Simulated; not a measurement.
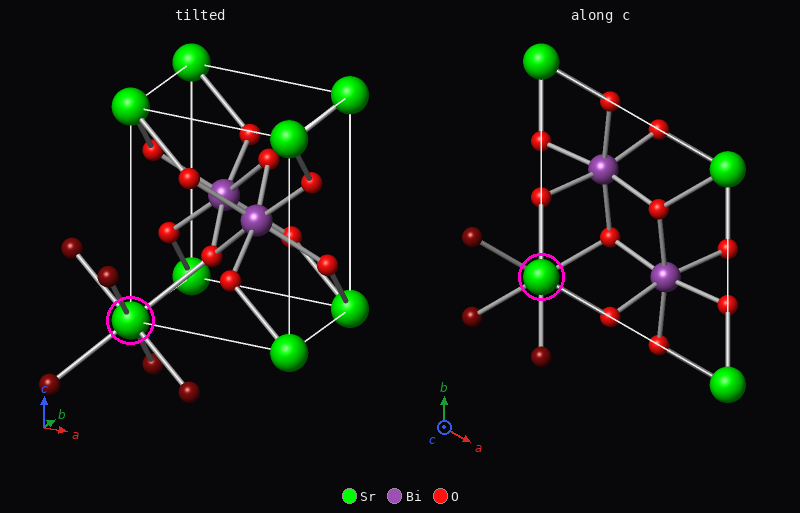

Shown here is a ball-and-stick view of the crystal, taken slightly off an axis and along the c axis. The edges of the conventional unit cell are marked. The neighbours of the ringed atom that lie outside the box are added in fainter colours.

Size of the cell: a = 5.60 Å, b = 5.60 Å, c = 5.40 Å, α = 90.00°, β = 90.00°, γ = 120.00°.

Sticks mark Bi–O up to 2.69 Å, O–Sr up to 3.23 Å (cut-off distances).

Q: Count the atoms and give the formula.

A: SrBi2O6. The cell holds 1 Sr, 2 Bi, 6 O, counting shared atoms by their share.

Q: What is the environment of the ringed atom?

A: It is the only strontium atom in the cell, bonded to six O in an octahedral arrangement at about 2.6 Å.

Q: Name the space group.

A: P-31m (No. 162), with Sr on 1a, Bi on 2d and O on 6k.

Q: How many neighbours does Bi have, and of what kind?

A: Each Bi has six O in a distorted octahedral arrangement at about 2.1 Å. Not all metal-metal contacts are counted.

Q: What is the topology of the bonding, in broad terms?

A: With all bonds counted the structure is a three-dimensional framework. Leaving out the bonds to Sr, what remains is BiO3 layers parallel to (001).

The cell started as a structure as deposited in the Crystallography Open Database, scaled to 103.5 % of the listed volume. The atoms were relaxed in a fixed cell with DFT, PAW plane waves, PBE.

Timing: the run behind this (9 atoms in its input) took 75 s on 2 threads of Arm Neoverse N1. The command was `dft run input.yaml --threads 2 --pin off --max-ram 3584MiB --backend cpu --events-out ev --progress --plain --runs-dir out`. The host was shared, and the program was a development build.
